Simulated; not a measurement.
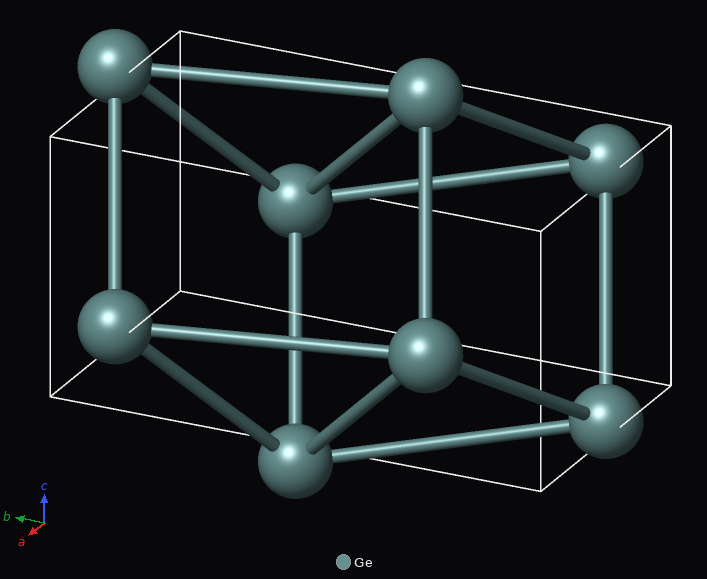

Crystal structure, ball-and-stick style, seen from a general direction. Atoms at the boundary of the conventional unit cell (the box) are drawn once for each face, edge or corner they touch.

The box has a = 2.77 Å, b = 5.10 Å, c = 2.65 Å, α = 90.00°, β = 90.00°, γ = 90.00°.

How many atoms belong to the cell?

Answer. 2 (germanium), counting shared atoms by their share.

Which space group does it belong to?

Answer. Pmmn (No. 59), with Ge on 2b.

The structure comes from a structure listed in the Materials Project. The cell was then strained or its atoms displaced on purpose. It went into a calculation with the program.

Cost: the r2SCAN single point behind this (2 atoms in its input) took 39 s of wall time on 2 threads of Arm Neoverse V1, with a peak memory of 0.96 GiB. The host was shared, so the time is rough. The program was a development build.
